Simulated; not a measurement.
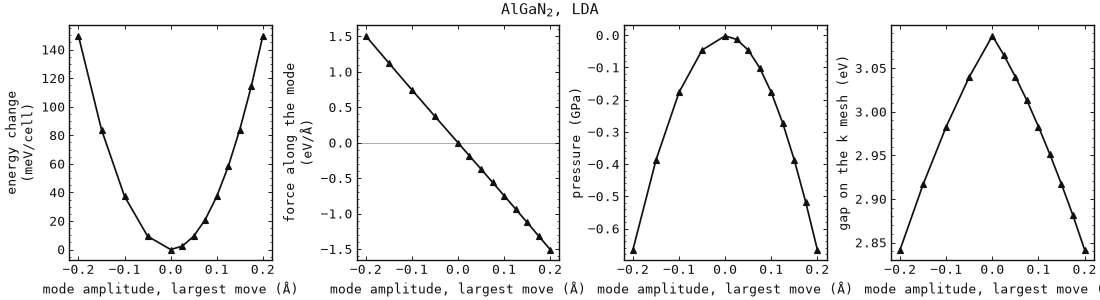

The plot gives the computed energy change, force along the mode, pressure and gap on the k mesh against mode amplitude for AlGaN₂, space group P3m1 (No. 156).

Structure:
```yaml
crystal:
  lattice:
    - [3.11940, 0.00000, 0.00000]
    - [-1.55970, 2.70148, 0.00000]
    - [0.00000, 0.00000, 5.05209]
  atoms:
    - { symbol: Al, position: [0.00000, 0.00000, 0.99952] }
    - { symbol: Ga, position: [0.66667, 0.33333, 0.49720] }
    - { symbol: N, position: [0.66667, 0.33333, 0.11284] }
    - { symbol: N, position: [0.00000, 0.00000, 0.62684] }
```

Displacement pattern for amplitude 1 (x, y, z for each atom, in the order of the cell):
```csv
atom,x,y,z
Al1,1.00,0.00,0.00
Ga2,-0.51,0.00,0.00
N3,0.94,0.00,0.00
N4,-0.35,0.00,0.00
```

Calculation: a normal mode of the cell frozen into a crystal at growing amplitude, by plane-wave density functional theory with PAW datasets, free energies less that of the undisturbed cell, pressure positive in compression; scalar-relativistic. Level: LDA, no spin polarisation.

wave cutoff 420 eV; k mesh 12×12×6; occupations Gaussian; smearing width 0.05 eV; k shift (0, 0, 0) (mesh steps); start relaxed.

The points at mode amplitude −0.15, −0.05, 0.1 and 0.2 follow from computed ones by symmetry.

**Is the given structure stable along this path?**

Yes: the energy rises on both sides of the starting structure, which is therefore a minimum along this path.

**What does the force along the mode do across the range?**

It falls from 1.51 eV/Å at mode amplitude −0.200 Å to −1.51 eV/Å at 0.200 Å, and changes sign near 0.000 Å.

Cost: 8 of the runs behind this (LDA single point; inputs of 4 atoms) needed 6.2 to 23 s of wall time each (median 16 s), on 2 threads of Arm Neoverse V1 or Intel Xeon at 2.5 GHz (Skylake/Cascade Lake). Launch command: `dft run input.yaml --threads 2 --pin off --max-ram 5120MiB --backend cpu --events-out ev --progress --plain --runs-dir out`. The hosts were shared, and the program was a development build.
